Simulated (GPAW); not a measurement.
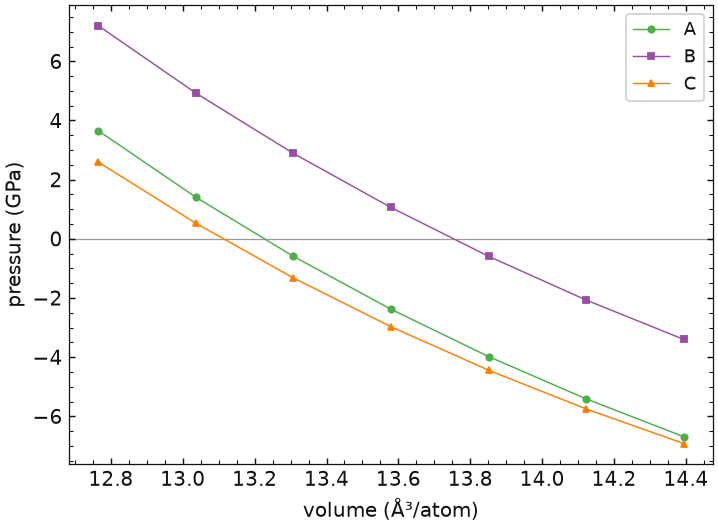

Plotted: pressure against volume, with one curve for each functional, for CaF₂ (space group Fm-3m). The labels are replaced by letters. In alphabetical order the cases are: PBE; PBEsol; r2SCAN.

Computed with GPAW 26.7.0: PAW DFT in plane waves, on a grid or in atomic orbitals, no spin polarisation; energies at scaled volumes of the given cell, shape and fractions fixed, counted from the fit's minimum, third-order Birch-Murnaghan fit. All runs: no spin polarisation.

- k mesh: 8×8×8
- occupations: Fermi–Dirac
- smearing width: 0.05 eV
- wave cutoff: 800 eV

Question: Which letter stands for which functional?

Answer: A: r2SCAN; B: PBE; C: PBEsol.

Limits of the calculation: the fit and the printed pressures may not fully agree, or the minimum may lie near the end of the range (r2SCAN).

Timing: 3 timed runs behind this (inputs of 3 atoms) took 2.7 to 5.8 min of wall time each, on 1 to 4 threads or MPI ranks of various Arm Neoverse and Intel Xeon processors. The hosts were shared with other jobs.
